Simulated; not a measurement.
# NiPt₁₅Se₃₂: geometry relaxation (part 1 of 2)

System: NiPt₁₅Se₃₂ (defect cell, 48 atoms in the cell).
Method: DFT PBE, scalar-relativistic, plane waves, PAW.

The structure derives from a Materials Project entry. The run did not end well. It belongs to a series of runs on one base structure; here: Ni on a Pt site (a), charge +0, atoms relaxed at the host's cell.

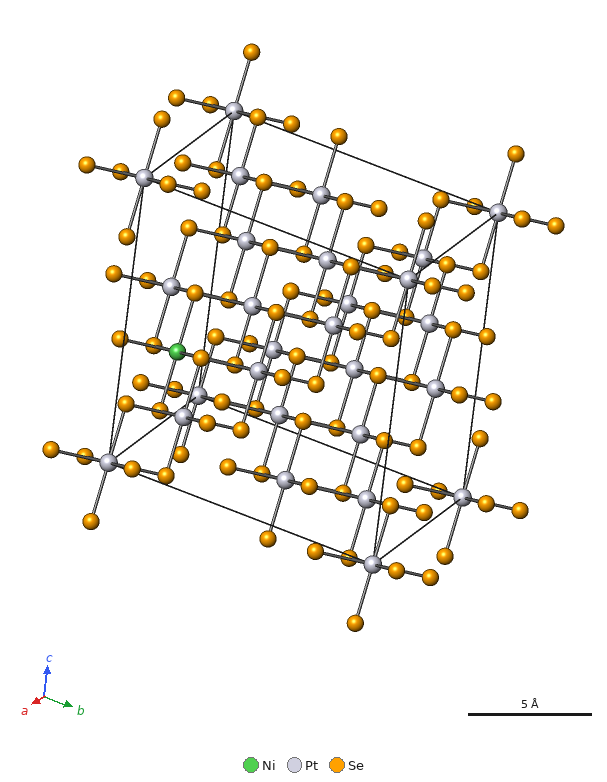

Figure 1. The input geometry (ball-and-stick view of the cell of the calculation, seen slightly off an axis; bonded neighbours outside the cell are drawn too). An atom can appear more than once, as a periodic image. Near neighbours in the periodic cell (some may lie outside the picture): Ni has 6 Se at 2.53 Å; Pt has 6 Se at 2.53 Å; Se has 3 Pt at 2.53 Å; Se has 1 Ni at 2.53 Å and 2 Pt at 2.53 Å.

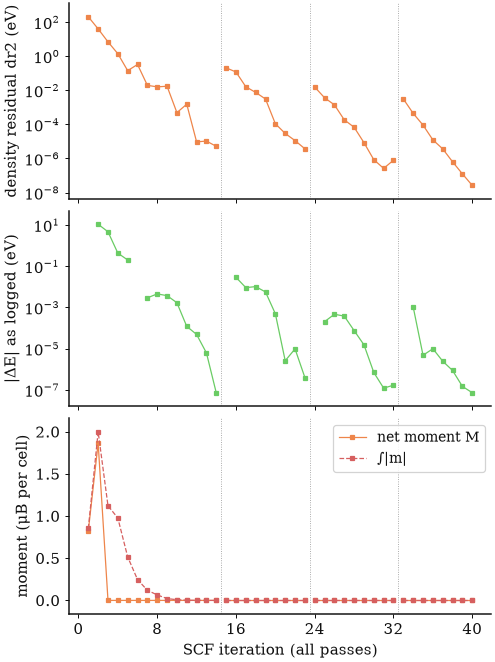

Figure 2. Convergence of the self-consistent field: density residual dr2, size of the energy change and magnetic moment against the SCF iteration. Dotted lines part the SCF passes that the log prints in full. The net moment goes from 0.8 to 0.0 μB per cell, with excursions between 0.0 and 1.9 on the way, and ∫|m| falls to zero.

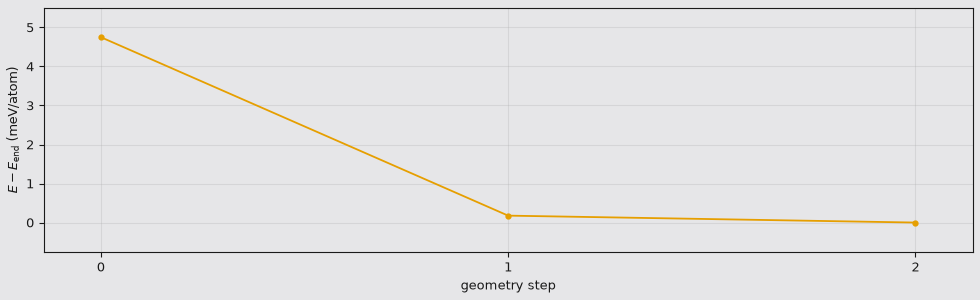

Figure 3. Progress of the relaxation, step by step (the first geometry is step 0 here and step 1 in the log).

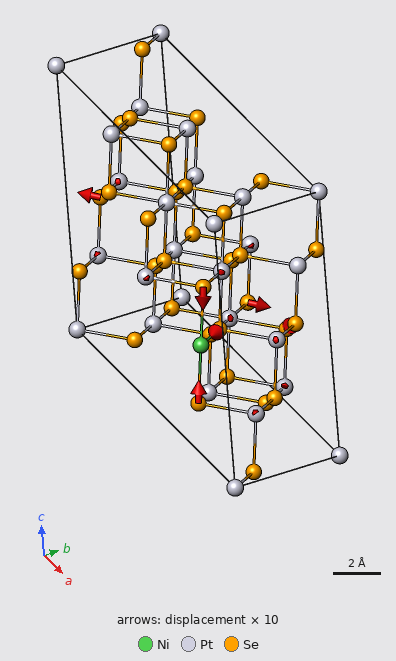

Figure 4. The starting structure with the displacements as red arrows, magnified 10 times (ball-and-stick view of the cell of the calculation, seen slightly off an axis). The run was cut off at its time limit before the relaxation converged, so the last structure is only a point on the way. The largest moves, 0.10 Å, are those of Se25, Se29, Se31, Se33, Se35 and Se40. By element the largest moves are Se 0.10 Å, Pt 0.02 Å. Ni stays in place. The lattice vectors keep their values. Distances before and after: Ni1–Se25 2.530 → 2.426 Å, Pt10–Se22 2.530 → 2.539 Å. Among the angles that change: Se31–Pt3–Se35 84.3° → 80.3°, Se28–Pt3–Se31 95.7° → 98.0°. After 2 geometry steps the energy has fallen by 4.8 meV per atom. Largest force component: 0.55 eV/Å at the start, 0.057 eV/Å at the end. (Atoms are counted from 1 in the order of the input.)

The input and output of the run follow.

### Input
```yaml
crystal:
  lattice:
    - [-9.3788987944, -3.2489458462, -6.5013337589]
    - [-1.8757797589, 9.7468375386, 6.5013337589]
    - [9.3788987944, 3.2489458462, -6.5013337589]
  atoms:
    - { symbol: Ni, position: [0.75, 0.125, 0.375], spin: 2.0 }
    - { symbol: Pt, position: [0.5, 0.5, 1.0] }
    - { symbol: Pt, position: [0.75, 0.875, 0.125] }
    - { symbol: Pt, position: [0.5, 0.0, 0.5] }
    - { symbol: Pt, position: [0.0, 0.0, 0.0] }
    - { symbol: Pt, position: [0.75, 0.375, 0.625] }
    - { symbol: Pt, position: [0.25, 0.375, 0.125] }
    - { symbol: Pt, position: [0.5, 0.75, 0.25] }
    - { symbol: Pt, position: [0.5, 0.25, 0.75] }
    - { symbol: Pt, position: [1.0, 0.25, 0.25] }
    - { symbol: Pt, position: [0.75, 0.625, 0.875] }
    - { symbol: Pt, position: [0.25, 0.625, 0.375] }
    - { symbol: Pt, position: [0.25, 0.125, 0.875] }
    - { symbol: Pt, position: [1.0, 0.5, 0.5] }
    - { symbol: Pt, position: [0.25, 0.875, 0.625] }
    - { symbol: Pt, position: [1.0, 0.75, 0.75] }
    - { symbol: Se, position: [0.2671512731, 0.1666666667, 0.1004846064] }
    - { symbol: Se, position: [0.0171512731, 0.5416666667, 0.7254846064] }
    - { symbol: Se, position: [0.2671512731, 0.9166666667, 0.8504846064] }
    - { symbol: Se, position: [0.0171512731, 0.0416666667, 0.2254846064] }
    - { symbol: Se, position: [0.5171512731, 0.0416666667, 0.7254846064] }
    - { symbol: Se, position: [0.2671512731, 0.4166666667, 0.3504846064] }
    - { symbol: Se, position: [0.7671512731, 0.4166666667, 0.8504846064] }
    - { symbol: Se, position: [0.0171512731, 0.7916666667, 0.9754846064] }
    - { symbol: Se, position: [0.0171512731, 0.2916666667, 0.4754846064] }
    - { symbol: Se, position: [0.5171512731, 0.2916666667, 0.9754846064] }
    - { symbol: Se, position: [0.2671512731, 0.6666666667, 0.6004846064] }
    - { symbol: Se, position: [0.7671512731, 0.6666666667, 0.1004846064] }
    - { symbol: Se, position: [0.7671512731, 0.1666666667, 0.6004846064] }
    - { symbol: Se, position: [0.5171512731, 0.5416666667, 0.2254846064] }
    - { symbol: Se, position: [0.7671512731, 0.9166666667, 0.3504846064] }
    - { symbol: Se, position: [0.5171512731, 0.7916666667, 0.4754846064] }
    - { symbol: Se, position: [0.7328487269, 0.3333333333, 0.3995153936] }
    - { symbol: Se, position: [0.4828487269, 0.7083333333, 0.0245153936] }
    - { symbol: Se, position: [0.7328487269, 0.0833333333, 0.1495153936] }
    - { symbol: Se, position: [0.4828487269, 0.2083333333, 0.5245153936] }
    - { symbol: Se, position: [0.9828487269, 0.2083333333, 0.0245153936] }
    - { symbol: Se, position: [0.7328487269, 0.5833333333, 0.6495153936] }
    - { symbol: Se, position: [0.2328487269, 0.5833333333, 0.1495153936] }
    - { symbol: Se, position: [0.4828487269, 0.9583333333, 0.2745153936] }
    - { symbol: Se, position: [0.4828487269, 0.4583333333, 0.7745153936] }
    - { symbol: Se, position: [0.9828487269, 0.4583333333, 0.2745153936] }
    - { symbol: Se, position: [0.7328487269, 0.8333333333, 0.8995153936] }
    - { symbol: Se, position: [0.2328487269, 0.8333333333, 0.3995153936] }
    - { symbol: Se, position: [0.2328487269, 0.3333333333, 0.8995153936] }
    - { symbol: Se, position: [0.9828487269, 0.7083333333, 0.5245153936] }
    - { symbol: Se, position: [0.2328487269, 0.0833333333, 0.6495153936] }
    - { symbol: Se, position: [0.9828487269, 0.9583333333, 0.7745153936] }
  host:
    lattice:
      - [3.7515595178, 0.0, 0.0]
      - [-1.8757797589, 3.2489458462, 0.0]
      - [0.0, 0.0, 6.5013337589]
    atoms:
      - { symbol: Pt, position: [0.0, 0.0, 0.0] }
      - { symbol: Se, position: [0.6666666667, 0.3333333333, 0.7990307871] }
      - { symbol: Se, position: [0.3333333333, 0.6666666667, 0.2009692129] }
basis:
  ecutwfc: 420
  xc_grid: 2
kpoints:
  mp_grid: { grid: [2, 2, 2], shift: [0.5, 0.5, 0.5] }
hamiltonian:
  xc: pbe
scf:
  occupations: { method: gaussian, width: 0.01 }
output:
  forces: true
  stress: false
  eigenvalues: true
  populations: true
  charged_corrections:
    defect_position: [0.75, 0.125, 0.375]
    epsilon: [[17.6831, 0.0, 0.0], [0.0, 17.6831, 0.0], [0.0, 0.0, 5.238]]
magnetization:
  spin_polarized: true
relax:
  adjacent_minimum: "off"
  f_tol: 0.025
  max_steps: 45
```

Launched with:
```bash
dft run input.yaml --threads 4 --pin off --max-ram 10240MiB --backend cpu --events-out ev --progress --plain --runs-dir out
```

### What the program printed
```
Engine: dft, aarch64-unknown-linux-gnu
Pseudopotentials: kind: paw
Pseudopotential: Ni, paw, valence charge 18, recommended cutoff 420 eV (normal), Ni.paw
Pseudopotential: Pt, paw, valence charge 18, recommended cutoff 420 eV (normal), Pt.paw
Pseudopotential: Se, paw, valence charge 16, recommended cutoff 420 eV (normal), Se.paw
Functional definition: PBE
  parameter kappa = 0.804
  parameter beta = 0.06672455060314922
  exchange = pbe_x(kappa = kappa, mu = beta*pi^2/3)
  correlation = pbe_c(beta = beta)
Crystal: 48 atoms, lattice volume = 1267.876 Å³
Basis set: ecut = 420 eV, 24813 PW (Γ), exchange–correlation on 160×160×160 points (8 copies of the dense FFT grid, shifted against one another)
Bands: 482, of which v1, the nominal top of the filled ones, is band 400 counted from 1 (399 counted from 0)
Symmetry: 4 space group operations
Space group: C2/m (ITA 12), of the structure as read, at distance tolerance 1.1e-4 Å
Magnetic group: BNS 12.58 (UNI 65), of the structure as read, at distance tolerance 1.1e-4 Å
k-points: 4 of 8
Non-local potential: Ni, projectors of the file, l = 0: 3, l = 1: 2, l = 2: 3, l = 3: 1
Non-local potential: Pt, projectors of the file, l = 0: 3, l = 1: 2, l = 2: 2, l = 3: 1
Non-local potential: Se, projectors of the file, l = 0: 2, l = 1: 2, l = 2: 3, l = 3: 1
PAW form: soft (Blöchl's): semilocal exchange-correlation on the pseudo side does not see the compensation charge
PAW one-centre angular grid: Ni, 590 points (default); XC on 64 Gauss nodes
PAW one-centre angular grid: Pt, 590 points (default); XC on 64 Gauss nodes
PAW one-centre angular grid: Se, 590 points (default); XC on 64 Gauss nodes
Initial density: superposition of atomic densities (chi_scale 0.1, normalization cell, long waves kept (reshape's long-wave potential 0.27 eV rms))
Starting moments: Σ|m| = 2 μB on 1 of 48 sites
Initial wavefunctions: pseudopotential atomic-orbital guess
Functional: x = pbe(κ = 0.804, μ = 0.2195149727645171), c = pbe(β = 0.06672455060314922)
SCF iter   1: F=—  HF=-368729.135057 eV  |F-HF|=—  |Δ(HF+E_count)|=         —  Δρ=6.62e-2 (↑4.01e-2 ↓6.62e-2)  dr2=2.02e2  dr2_m=5.50e0  M=0.824 μB ∫|m|=0.853 μB  β_m=0.30  ethr=3.10e-3  ⟨swp⟩=5.0  Hψ=12819  notcnv=0  defer=220
Mixer restart at iter 1: flushing history
preconditioner: auto → none  [metal: Δε(μ)=0.000 eV  Ē_g=9.490 eV  σ=0.010 eV  W_gap=0.03  n_scr=338 (ndim 8)  ℏωp=19.6 eV  f_vac=0.218  D(μ)=94.55/eV (n_scr^D=1040)  sad-step TF]
SCF iter   2: F=—  HF=-368718.565170 eV  |F-HF|=—  |Δ(HF+E_count)|=    1.06e1  Δρ=2.17e-2 (↑2.07e-2 ↓2.17e-2)  dr2=3.93e1  dr2_m=4.22e-1  M=1.865 μB ∫|m|=2.000 μB  β_m=0.35  ethr=3.10e-3  ⟨swp⟩=4.1  Hψ=8649  notcnv=0  defer=591
preconditioner: auto → Resta (q_TF=auto, 2.527 Å⁻¹)  ε∞=5.2  [insulator: Δε(μ)=0.012 eV  Ē_g=9.564 eV  σ=0.010 eV  W_gap=0.61  n_scr=338 (ndim 8)  ℏωp=19.6 eV  f_vac=0.224  D(μ)=31.88/eV (n_scr^D=192)  ε∞_Penn≈5.2]
spin=Collinear: Resta preconditioning applied to the charge; magnetization (m = ρ↑ − ρ↓) channel mixes plain (no charge-response kernel on spin).
SCF iter   3: F=—  HF=-368713.976621 eV  |F-HF|=—  |Δ(HF+E_count)|=    4.59e0  Δρ=1.71e-2 (↑1.10e-2 ↓1.71e-2)  dr2=6.82e0  dr2_m=1.15e0  M=0.000 μB ∫|m|=1.122 μB  β_m=0.38  ethr=3.10e-3  ⟨swp⟩=2.2  Hψ=7581  notcnv=0  defer=594
SCF iter   4: F=—  HF=-368713.552928 eV  |F-HF|=—  |Δ(HF+E_count)|=   4.24e-1  Δρ=1.03e-2 (↑1.03e-2 ↓7.30e-3)  dr2=1.38e0  dr2_m=5.39e-1  M=0.000 μB ∫|m|=0.977 μB  β_m=0.58  ethr=8.52e-4  ⟨swp⟩=3.0  Hψ=4410  notcnv=0  defer=600
SCF iter   5: F=—  HF=-368713.749884 eV  |F-HF|=—  |Δ(HF+E_count)|=   1.97e-1  Δρ=3.12e-3 (↑2.27e-3 ↓3.12e-3)  dr2=1.40e-1  dr2_m=6.26e-2  M=0.000 μB ∫|m|=0.516 μB  β_m=0.63  ethr=1.73e-4  ⟨swp⟩=3.2  Hψ=7644  notcnv=0  defer=612
SCF iter   6: F=—  HF=-368713.792284 eV  |F-HF|=—  |Δ(HF+E_count)|=         —  Δρ=5.11e-3 (↑5.11e-3 ↓8.63e-4)  dr2=3.23e-1  dr2_m=8.23e-2  M=0.000 μB ∫|m|=0.247 μB  β_m=0.63  ethr=1.75e-5  ⟨swp⟩=3.0  Hψ=7215  notcnv=0  defer=612
SCF iter   7: F=—  HF=-368713.789403 eV  |F-HF|=—  |Δ(HF+E_count)|=   2.88e-3  Δρ=1.92e-3 (↑5.33e-4 ↓1.92e-3)  dr2=1.93e-2  dr2_m=1.46e-2  M=0.000 μB ∫|m|=0.120 μB  β_m=0.69  ethr=1.75e-5  ⟨swp⟩=3.0  Hψ=7128  notcnv=0  defer=612
SCF iter   8: F=—  HF=-368713.793874 eV  |F-HF|=—  |Δ(HF+E_count)|=   4.47e-3  Δρ=1.30e-3 (↑3.00e-4 ↓1.30e-3)  dr2=1.57e-2  dr2_m=6.08e-3  M=0.000 μB ∫|m|=0.065 μB  β_m=0.85  ethr=2.41e-6  ⟨swp⟩=2.6  Hψ=7621  notcnv=0  defer=612
SCF iter   9: F=—  HF=-368713.797553 eV  |F-HF|=—  |Δ(HF+E_count)|=   3.68e-3  Δρ=8.93e-4 (↑3.76e-4 ↓8.93e-4)  dr2=1.71e-2  dr2_m=8.50e-4  M=0.000 μB ∫|m|=0.022 μB  β_m=0.79  ethr=1.96e-6  ⟨swp⟩=2.0  Hψ=5874  notcnv=0  defer=612
SCF iter  10: F=—  HF=-368713.795881 eV  |F-HF|=—  |Δ(HF+E_count)|=   1.67e-3  Δρ=2.00e-4 (↑2.00e-4 ↓1.18e-4)  dr2=4.85e-4  dr2_m=2.16e-4  M=0.000 μB ∫|m|=0.008 μB  β_m=0.80  ethr=1.96e-6  ⟨swp⟩=2.0  Hψ=7100  notcnv=0  defer=612
SCF iter  11: F=—  HF=-368713.796000 eV  |F-HF|=—  |Δ(HF+E_count)|=   1.19e-4  Δρ=1.95e-4 (↑1.95e-4 ↓1.80e-4)  dr2=1.51e-3  dr2_m=1.55e-6  M=0.000 μB ∫|m|=0.002 μB  β_m=0.80  ethr=6.06e-8  ⟨swp⟩=2.0  Hψ=7141  notcnv=0  defer=612
SCF iter  12: F=—  HF=-368713.795951 eV  |F-HF|=—  |Δ(HF+E_count)|=   4.85e-5  Δρ=1.25e-5 (↑1.25e-5 ↓1.05e-5)  dr2=9.37e-6  dr2_m=2.01e-7  M=0.000 μB ∫|m|=0.001 μB  β_m=0.90  ethr=6.06e-8  ⟨swp⟩=2.0  Hψ=7082  notcnv=0  defer=612
SCF iter  13: F=—  HF=-368713.795957 eV  |F-HF|=—  |Δ(HF+E_count)|=   6.14e-6  Δρ=1.38e-5 (↑1.38e-5 ↓1.16e-5)  dr2=1.04e-5  dr2_m=3.83e-8  M=0.000 μB ∫|m|=0.000 μB  β_m=0.90  ethr=1.17e-9  ⟨swp⟩=2.0  Hψ=6712  notcnv=0  defer=612
SCF iter  14: F=-368713.795953 eV  HF=-368713.795957 eV  |F-HF|=4.26e-6  |Δ(HF+E_count)|=   7.10e-8  Δρ=1.04e-5 (↑1.04e-5 ↓9.93e-6)  dr2=5.12e-6  dr2_m=1.99e-9  M=0.000 μB ∫|m|=0.000 μB  ethr=1.17e-9  ⟨swp⟩=11.4  Hψ=20189  notcnv=0
WARN: the starting moments were not kept: the SCF closed with an absolute magnetisation of 2.0e-4 μB, where they sum to 2 μB in size (1 site). That is at most 0.1 of that sum. Measured as dr2_m measures the in/out step, that magnetisation stands 1.0e-8 eV from none, at or under the dr2_threshold of 1.6e-5 eV: it is no larger than a step whose dr2_m would equal this threshold. The system may hold no moment; this SCF shows only that its start led to no more than that. To try another start: raise the starting moments (crystal.atoms[].spin, magnetization.per_species, magnetization.initial_magnetization, or on a non-collinear deck that types none of these the spinor_matrix: blocks that start its atoms; where the total moment is fixed, keep their sum and leave initial_magnetization as it is; typed ones take the place of any that the run laid by itself, positive ones on a crystal's lanthanoids without a Hubbard term where scf.initial_density.shell_occupations: [] is typed) or, if the notice of its spin-set hold's release reads "site moments contracting" or "site moments show no strong build", lengthen the hold (scf.mixing.spin_hold: { on: { confirm: 4 } }). Each may lead to a state that holds a moment. A second SCF, from the converged charge density, with the starting moments and any scf.initial_density.shell_occupations laid on it anew, would have followed, and was not run: the deck does not ask for one (magnetization.retry_lost_moments is false, the default). To let it run, set magnetization.retry_lost_moments: true and run the deck again, where that key's refused combinations let it; where memory then withholds it, that run's warning says so.
SCF 1 converged in 14 iterations: F = -368713.795953 eV  dr2 = 5.12e-6
  greatest PAW one-centre occupation: 1.000 electrons in one spin orbital (limit 2), on the Ni atom at site 0 (counted from 0), in its partial waves of l = 1
relax step   1: F+E_penalty+E_count = -368713.79595304 eV  Δ(F+E_penalty+E_count) = +0.000e0 eV  max|allowed force component| = 5.450e-1 eV/Å  Δτ_max = 0.0000 Å  (14 SCF iters, dr2 threshold 1.56e-5 eV, accepted)
Initial density: handed on by an earlier stage of this run
Starting moments: Σ|m| = 2 μB on 1 of 48 sites; this step starts from the density that it was given
Initial wavefunctions: those handed on with the density
iter 1 solved again at ethr=2.53e-5 eV; its pass at ethr=3.10e-3 eV (dr2=2.02e-1 eV) is discarded
```

The PBE relaxation behind this (48 atoms in its input) was stopped at its time limit after 17 min of wall time on 4 threads of Arm Neoverse V2, with a peak memory of 7.3 GiB. The machine was shared, and the program was a development build.
